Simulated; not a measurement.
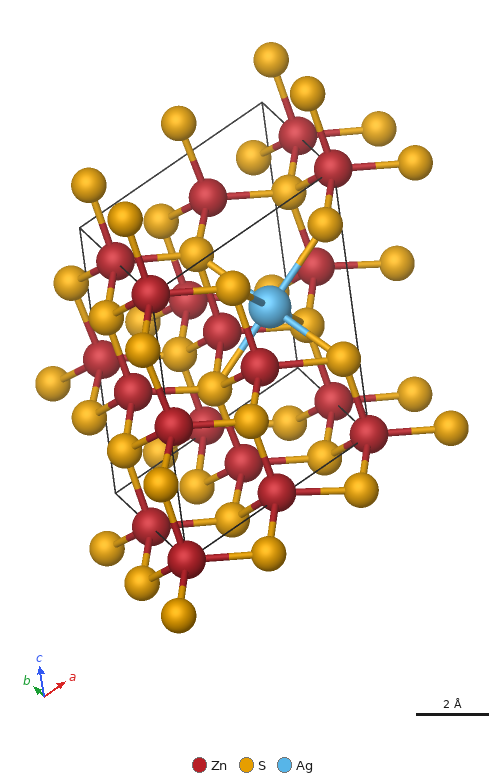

Fig. 1: The input geometry (ball-and-stick view of the cell of the calculation, seen slightly off an axis; bonded neighbours outside the cell are drawn too). An atom can appear more than once, as a periodic image.

# Run report: Zn$_{8}$AgS$_{8}$ (charge +1), nudged elastic band (part 1 of 3)

System: Zn$_{8}$AgS$_{8}$ (defect cell, 17 atoms in the cell, total charge +1).
Method: DFT PBE, scalar-relativistic, plane waves, PAW, no spin polarisation.

The structure derives from a Materials Project entry. It belongs to a series of runs on one base structure; here: climbing-image band for the jump of Ag by 3.82 A.

**Log**
```
Warning: neb: disabling space-group detection — the band's intermediate images generally break the endpoint symmetry, so no spatial operation reduces the k-mesh or symmetrises the density, except that a semilocal band can use its path's symmetry ahead of convergence; time reversal is kept, so that k and −k are solved as one point where they differ and the mesh holds both, and exact exchange and, on two spinor components, a DFT+U term hold to it where the run has them: on two components no moment then forms, and a state that bears one, which a typed moment (crystal.atoms[].spin; refused beside efield: under a hybrid functional) reaches, can lie lower, under hf by electronvolts; crystal.symmetry.detect: false (a key that needs symmetry detection or time reversal refuses this as the deck is read) with time_reversal: false beside it drops time reversal too
Engine: dft, x86_64-unknown-linux-gnu
Pseudopotentials: kind: paw
Pseudopotential: Zn, paw, valence charge 12, recommended cutoff 420 eV (normal), Zn.paw
Pseudopotential: S, paw, valence charge 6, recommended cutoff 420 eV (normal), S.paw
Pseudopotential: Ag, paw, valence charge 19, recommended cutoff 420 eV (normal), Ag.paw
Functional definition: PBE
  parameter kappa = 0.804
  parameter beta = 0.06672455060314922
  exchange = pbe_x(kappa = kappa, mu = beta*pi^2/3)
  correlation = pbe_c(beta = beta)
parallel-image band execution: 4 concurrent image workers
NEB image 0
Crystal: 17 atoms, lattice volume = 322.388 Å³
Basis set: ecut = 420 eV, 6231 PW (Γ), exchange–correlation on 108×108×108 points (8 copies of the dense FFT grid, shifted against one another)
Bands: 98, of which v1, the nominal top of the filled ones, is band 81 counted from 1 (80 counted from 0)
Symmetry: 1 space group operations
k-points: 8
Non-local potential: Zn, projectors of the file, l = 0: 2, l = 1: 2, l = 2: 3, l = 3: 1
Non-local potential: S, projectors of the file, l = 0: 2, l = 1: 2, l = 2: 2
Non-local potential: Ag, projectors of the file, l = 0: 3, l = 1: 2, l = 2: 2, l = 3: 1
PAW form: soft (Blöchl's): semilocal exchange-correlation on the pseudo side does not see the compensation charge
PAW one-centre angular grid: Zn, 590 points (default); XC on 64 Gauss nodes
PAW one-centre angular grid: S, 110 points (default); XC on 64 Gauss nodes
PAW one-centre angular grid: Ag, 590 points (default); XC on 64 Gauss nodes
Initial density: superposition of atomic densities (neutral atoms scaled as one to the charged cell's electrons: chi_scale 0, normalization atom), corrected by the library's trained network
Initial wavefunctions: pseudopotential atomic-orbital guess
Functional: x = pbe(κ = 0.804, μ = 0.2195149727645171), c = pbe(β = 0.06672455060314922)
SCF iter   1: F=—  HF=-41378.149548 eV  |F-HF|=—  |Δ(HF+E_count)|=         —  Δρ=2.95e-2  dr2=2.24e0  ethr=1.77e-3  ⟨swp⟩=6.6  Hψ=3110  notcnv=0  defer=22
preconditioner: auto → Resta (q_TF=auto, 2.433 Å⁻¹)  ε∞=6.5  [insulator: Δε(μ)=1.556 eV  Ē_g=10.977 eV  σ=0.020 eV  W_gap=1.00  n_scr=64 (ndim 8)  ℏωp=25.7 eV  f_vac=0.033  D(μ)=0.00/eV (n_scr^D=0)  ε∞_Penn≈6.5]
SCF iter   2: F=—  HF=-41377.493441 eV  |F-HF|=—  |Δ(HF+E_count)|=   6.56e-1  Δρ=3.12e-3  dr2=7.84e-2  ethr=1.38e-3  ⟨swp⟩=3.0  Hψ=1701  notcnv=0  defer=69
SCF iter   3: F=—  HF=-41377.412025 eV  |F-HF|=—  |Δ(HF+E_count)|=   8.14e-2  Δρ=4.33e-3  dr2=7.11e-2  ethr=4.84e-5  ⟨swp⟩=3.0  Hψ=1542  notcnv=0  defer=72
SCF iter   4: F=—  HF=-41377.398183 eV  |F-HF|=—  |Δ(HF+E_count)|=   1.38e-2  Δρ=1.28e-3  dr2=1.14e-2  ethr=4.39e-5  ⟨swp⟩=2.0  Hψ=1328  notcnv=0  defer=72
SCF iter   5: F=—  HF=-41377.400784 eV  |F-HF|=—  |Δ(HF+E_count)|=   2.60e-3  Δρ=8.72e-4  dr2=2.12e-3  ethr=7.04e-6  ⟨swp⟩=2.0  Hψ=1302  notcnv=0  defer=72
SCF iter   6: F=—  HF=-41377.402483 eV  |F-HF|=—  |Δ(HF+E_count)|=   1.70e-3  Δρ=1.71e-4  dr2=1.91e-4  ethr=1.31e-6  ⟨swp⟩=2.0  Hψ=1322  notcnv=0  defer=72
SCF iter   7: F=—  HF=-41377.402641 eV  |F-HF|=—  |Δ(HF+E_count)|=   1.58e-4  Δρ=1.48e-4  dr2=5.26e-5  ethr=1.18e-7  ⟨swp⟩=2.0  Hψ=1328  notcnv=0  defer=72
SCF iter   8: F=—  HF=-41377.402604 eV  |F-HF|=—  |Δ(HF+E_count)|=   3.69e-5  Δρ=6.27e-5  dr2=9.83e-6  ethr=3.25e-8  ⟨swp⟩=2.0  Hψ=1264  notcnv=0  defer=72
SCF iter   9: F=—  HF=-41377.402608 eV  |F-HF|=—  |Δ(HF+E_count)|=   3.67e-6  Δρ=1.41e-5  dr2=6.19e-7  ethr=6.07e-9  ⟨swp⟩=2.0  Hψ=1267  notcnv=0  defer=72
SCF iter  10: F=-41377.402609 eV  HF=-41377.402609 eV  |F-HF|=4.16e-8  |Δ(HF+E_count)|=   1.08e-6  Δρ=2.74e-6  dr2=3.04e-8  ethr=6.17e-11  ⟨swp⟩=4.9  Hψ=2939  notcnv=0
SCF 1 converged in 10 iterations: F = -41377.402609 eV  dr2 = 3.04e-8
  greatest PAW one-centre occupation: 1.000 electrons in one spin orbital (limit 2), on the Ag atom at site 16 (counted from 0), in its partial waves of l = 0
NSCF: frozen V_eff on 8 k-points
NEB image 6
SCF iter   1: F=—  HF=-41378.148793 eV  |F-HF|=—  |Δ(HF+E_count)|=         —  Δρ=2.95e-2  dr2=2.24e0  ethr=1.77e-3  ⟨swp⟩=6.5  Hψ=3019  notcnv=0  defer=21
SCF iter   2: F=—  HF=-41377.493663 eV  |F-HF|=—  |Δ(HF+E_count)|=   6.55e-1  Δρ=3.12e-3  dr2=7.84e-2  ethr=1.38e-3  ⟨swp⟩=3.0  Hψ=1742  notcnv=0  defer=69
SCF iter   3: F=—  HF=-41377.411965 eV  |F-HF|=—  |Δ(HF+E_count)|=   8.17e-2  Δρ=4.32e-3  dr2=7.09e-2  ethr=4.84e-5  ⟨swp⟩=3.0  Hψ=1542  notcnv=0  defer=72
SCF iter   4: F=—  HF=-41377.398249 eV  |F-HF|=—  |Δ(HF+E_count)|=   1.37e-2  Δρ=1.29e-3  dr2=1.16e-2  ethr=4.38e-5  ⟨swp⟩=2.0  Hψ=1328  notcnv=0  defer=72
SCF iter   5: F=—  HF=-41377.400780 eV  |F-HF|=—  |Δ(HF+E_count)|=   2.53e-3  Δρ=8.67e-4  dr2=2.12e-3  ethr=7.14e-6  ⟨swp⟩=2.0  Hψ=1302  notcnv=0  defer=72
SCF iter   6: F=—  HF=-41377.402481 eV  |F-HF|=—  |Δ(HF+E_count)|=   1.70e-3  Δρ=1.71e-4  dr2=1.93e-4  ethr=1.31e-6  ⟨swp⟩=2.0  Hψ=1322  notcnv=0  defer=72
SCF iter   7: F=—  HF=-41377.402651 eV  |F-HF|=—  |Δ(HF+E_count)|=   1.70e-4  Δρ=1.47e-4  dr2=5.19e-5  ethr=1.19e-7  ⟨swp⟩=2.0  Hψ=1328  notcnv=0  defer=72
SCF iter   8: F=—  HF=-41377.402604 eV  |F-HF|=—  |Δ(HF+E_count)|=   4.63e-5  Δρ=6.28e-5  dr2=9.80e-6  ethr=3.21e-8  ⟨swp⟩=2.0  Hψ=1264  notcnv=0  defer=72
SCF iter   9: F=—  HF=-41377.402608 eV  |F-HF|=—  |Δ(HF+E_count)|=   3.45e-6  Δρ=1.41e-5  dr2=6.17e-7  ethr=6.05e-9  ⟨swp⟩=2.0  Hψ=1267  notcnv=0  defer=72
SCF iter  10: F=-41377.402609 eV  HF=-41377.402609 eV  |F-HF|=4.13e-8  |Δ(HF+E_count)|=   1.06e-6  Δρ=2.74e-6  dr2=3.03e-8  ethr=6.17e-11  ⟨swp⟩=4.9  Hψ=2930  notcnv=0
SCF 2 converged in 10 iterations: F = -41377.402609 eV  dr2 = 3.03e-8
[... from here on the iterations of each SCF are left out, up to the last one ...]
NSCF: frozen V_eff on 8 k-points
NEB end point (image 0): max|allowed force component| = 9.701e-3 eV/Å (the criterion of neb.relax_end_points is 1.000e-2)
NEB end point (image 6): max|allowed force component| = 9.702e-3 eV/Å (the criterion of neb.relax_end_points is 1.000e-2)
NEB image 1
preconditioner: auto → Resta (q_TF=auto, 2.433 Å⁻¹)  ε∞=6.4  [insulator: Δε(μ)=1.459 eV  Ē_g=11.069 eV  σ=0.020 eV  W_gap=1.00  n_scr=64 (ndim 8)  ℏωp=25.7 eV  f_vac=0.033  D(μ)=0.00/eV (n_scr^D=0)  ε∞_Penn≈6.4]
SCF 3 converged in 10 iterations: F = -41375.370845 eV  dr2 = 3.70e-8
NEB image 2
preconditioner: auto → Resta (q_TF=auto, 2.433 Å⁻¹)  ε∞=6.2  [insulator: Δε(μ)=1.824 eV  Ē_g=11.288 eV  σ=0.020 eV  W_gap=1.00  n_scr=64 (ndim 8)  ℏωp=25.7 eV  f_vac=0.036  D(μ)=0.00/eV (n_scr^D=0)  ε∞_Penn≈6.2]
SCF 4 converged in 11 iterations: F = -41364.342910 eV  dr2 = 6.00e-8
NEB image 3
preconditioner: auto → Resta (q_TF=auto, 2.433 Å⁻¹)  ε∞=6.1  [insulator: Δε(μ)=2.109 eV  Ē_g=11.413 eV  σ=0.020 eV  W_gap=1.00  n_scr=64 (ndim 8)  ℏωp=25.7 eV  f_vac=0.039  D(μ)=0.00/eV (n_scr^D=0)  ε∞_Penn≈6.1]
SCF 5 converged in 11 iterations: F = -41352.267860 eV  dr2 = 5.39e-8
NEB image 4
preconditioner: auto → Resta (q_TF=auto, 2.433 Å⁻¹)  ε∞=6.2  [insulator: Δε(μ)=1.823 eV  Ē_g=11.289 eV  σ=0.020 eV  W_gap=1.00  n_scr=64 (ndim 8)  ℏωp=25.7 eV  f_vac=0.036  D(μ)=0.00/eV (n_scr^D=0)  ε∞_Penn≈6.2]
SCF 6 converged in 11 iterations: F = -41364.344054 eV  dr2 = 6.15e-8
NEB image 5
SCF 7 converged in 10 iterations: F = -41375.371128 eV  dr2 = 3.59e-8
NEB iter   1: max|band force component| = 9.742e1 eV/Å  barrier→ = 25.1347 eV  barrier← = 25.1347 eV  Δτ_max = 0.2000 Å  (73 SCF iters)
NEB image 1
Initial density: handed on by an earlier stage of this run
Initial wavefunctions: those handed on with the density
preconditioner: auto → Resta (q_TF=auto, 2.433 Å⁻¹)  ε∞=7.0  [insulator: Δε(μ)=1.405 eV  Ē_g=10.520 eV  σ=0.020 eV  W_gap=1.00  n_scr=64 (ndim 8)  ℏωp=25.7 eV  f_vac=0.044  D(μ)=0.00/eV (n_scr^D=0)  ε∞_Penn≈7.0]
SCF 8 converged in 10 iterations: F = -41377.073187 eV  dr2 = 4.03e-8
NEB image 2
preconditioner: auto → Resta (q_TF=auto, 2.433 Å⁻¹)  ε∞=6.8  [insulator: Δε(μ)=1.715 eV  Ē_g=10.614 eV  σ=0.020 eV  W_gap=1.00  n_scr=64 (ndim 8)  ℏωp=25.7 eV  f_vac=0.045  D(μ)=0.00/eV (n_scr^D=0)  ε∞_Penn≈6.8]
SCF 9 converged in 10 iterations: F = -41373.967502 eV  dr2 = 9.13e-8
NEB image 3
preconditioner: auto → Resta (q_TF=auto, 2.433 Å⁻¹)  ε∞=6.8  [insulator: Δε(μ)=1.984 eV  Ē_g=10.697 eV  σ=0.020 eV  W_gap=1.00  n_scr=64 (ndim 8)  ℏωp=25.7 eV  f_vac=0.044  D(μ)=0.00/eV (n_scr^D=0)  ε∞_Penn≈6.8]
SCF 10 converged in 10 iterations: F = -41368.420383 eV  dr2 = 8.93e-8
NEB image 4
SCF 11 converged in 10 iterations: F = -41373.976518 eV  dr2 = 9.14e-8
NEB image 5
SCF 12 converged in 10 iterations: F = -41377.073117 eV  dr2 = 4.00e-8
NEB iter   2: max|band force component| = 3.891e1 eV/Å  barrier→ = 8.9822 eV  barrier← = 8.9822 eV  Δτ_max = 0.1420 Å  (50 SCF iters)
[... from here on the SCF iterations and repeated set-up lines of each step are left out, up to the last step ...]
NEB image 1
SCF 13 converged in 9 iterations: F = -41377.265478 eV  dr2 = 4.49e-8
NEB image 2
SCF 14 converged in 10 iterations: F = -41375.798754 eV  dr2 = 1.37e-8
NEB image 3
SCF 15 converged in 10 iterations: F = -41373.074919 eV  dr2 = 2.10e-8
NEB image 4
SCF 16 converged in 10 iterations: F = -41375.801752 eV  dr2 = 1.37e-8
NEB image 5
SCF 17 converged in 9 iterations: F = -41377.265512 eV  dr2 = 4.50e-8
NEB iter   3: max|band force component| = 2.105e1 eV/Å  barrier→ = 4.3277 eV  barrier← = 4.3277 eV  Δτ_max = 0.1792 Å  (48 SCF iters)
NEB image 1
SCF 18 converged in 9 iterations: F = -41377.370364 eV  dr2 = 5.80e-8
NEB image 2
SCF 19 converged in 9 iterations: F = -41376.846729 eV  dr2 = 8.15e-8
NEB image 3
SCF 20 converged in 10 iterations: F = -41375.755235 eV  dr2 = 2.06e-8
NEB image 4
SCF 21 converged in 9 iterations: F = -41376.847996 eV  dr2 = 8.24e-8
NEB image 5
SCF 22 converged in 9 iterations: F = -41377.370387 eV  dr2 = 5.87e-8
NEB iter   4: max|band force component| = 9.430e0 eV/Å  barrier→ = 1.6474 eV  barrier← = 1.6474 eV  Δτ_max = 0.1246 Å  (46 SCF iters)
NEB image 1
SCF 23 converged in 8 iterations: F = -41377.378765 eV  dr2 = 2.65e-8
NEB image 2
SCF 24 converged in 9 iterations: F = -41377.198378 eV  dr2 = 4.67e-8
NEB image 3
SCF 25 converged in 9 iterations: F = -41376.755414 eV  dr2 = 3.28e-8
NEB image 4
SCF 26 converged in 9 iterations: F = -41377.198628 eV  dr2 = 4.67e-8
NEB image 5
SCF 27 converged in 8 iterations: F = -41377.378772 eV  dr2 = 2.65e-8
NEB iter   5: max|band force component| = 4.523e0 eV/Å  barrier→ = 0.6472 eV  barrier← = 0.6472 eV  Δτ_max = 0.1899 Å  (43 SCF iters)
NEB image 1
SCF 28 converged in 9 iterations: F = -41377.345991 eV  dr2 = 5.54e-8
NEB image 2
SCF 29 converged in 10 iterations: F = -41377.294291 eV  dr2 = 2.67e-8
NEB image 3
SCF 30 converged in 9 iterations: F = -41377.185375 eV  dr2 = 2.88e-8
NEB image 4
SCF 31 converged in 10 iterations: F = -41377.294055 eV  dr2 = 2.68e-8
NEB image 5
SCF 32 converged in 9 iterations: F = -41377.345196 eV  dr2 = 5.62e-8
NEB iter   6: max|band force component| = 2.007e0 eV/Å  barrier→ = 0.2172 eV  barrier← = 0.2172 eV  Δτ_max = 0.2000 Å  (47 SCF iters)
NEB image 1
SCF 33 converged in 9 iterations: F = -41377.380813 eV  dr2 = 3.05e-8
NEB image 2
SCF 34 converged in 10 iterations: F = -41377.371865 eV  dr2 = 3.80e-8
NEB image 3
SCF 35 converged in 10 iterations: F = -41377.357581 eV  dr2 = 1.88e-8
NEB image 4
SCF 36 converged in 10 iterations: F = -41377.371613 eV  dr2 = 3.62e-8
NEB image 5
SCF 37 converged in 9 iterations: F = -41377.380845 eV  dr2 = 3.12e-8
NEB iter   7: max|band force component| = 6.497e-1 eV/Å  barrier→ = 0.0450 eV  barrier← = 0.0450 eV  Δτ_max = 0.0903 Å  (48 SCF iters)
NEB image 1
SCF 38 converged in 8 iterations: F = -41377.383902 eV  dr2 = 3.87e-8
NEB image 2
SCF 39 converged in 9 iterations: F = -41377.406031 eV  dr2 = 2.74e-8
NEB image 3
SCF 40 converged in 9 iterations: F = -41377.430559 eV  dr2 = 3.03e-8
NEB image 4
SCF 41 converged in 9 iterations: F = -41377.405902 eV  dr2 = 2.73e-8
NEB image 5
SCF 42 converged in 8 iterations: F = -41377.383934 eV  dr2 = 3.88e-8
NEB iter   8: max|band force component| = 2.317e-1 eV/Å  barrier→ = 0.0187 eV  barrier← = 0.0187 eV  CI = image 1  Δτ_max = 0.1951 Å  (43 SCF iters)
NEB image 1
SCF 43 converged in 9 iterations: F = -41377.379138 eV  dr2 = 3.22e-8
NEB image 2
SCF 44 converged in 9 iterations: F = -41377.421791 eV  dr2 = 3.07e-8
NEB image 3
SCF 45 converged in 9 iterations: F = -41377.444521 eV  dr2 = 2.38e-8
NEB image 4
SCF 46 converged in 8 iterations: F = -41377.402644 eV  dr2 = 5.82e-8
NEB image 5
SCF 47 converged in 7 iterations: F = -41377.384967 eV  dr2 = 2.36e-8
NEB iter   9: max|band force component| = 1.740e-1 eV/Å  barrier→ = 0.0235 eV  barrier← = 0.0235 eV  CI = image 1  Δτ_max = 0.0815 Å  (42 SCF iters)
NEB image 1
SCF 48 converged in 7 iterations: F = -41377.379563 eV  dr2 = 5.81e-8
```

Timing: the PBE path search behind this (17 atoms in its input) needed 12 min of wall time on 4 threads of Intel Xeon at 2.5 GHz (Skylake/Cascade Lake), with a peak memory of 2.1 GiB. Launch command: `dft run input.yaml --threads 4 --pin off --max-ram 10240MiB --backend cpu --events-out ev --progress --plain --runs-dir out`. The host was shared, so the time is rough. The program was a development build.
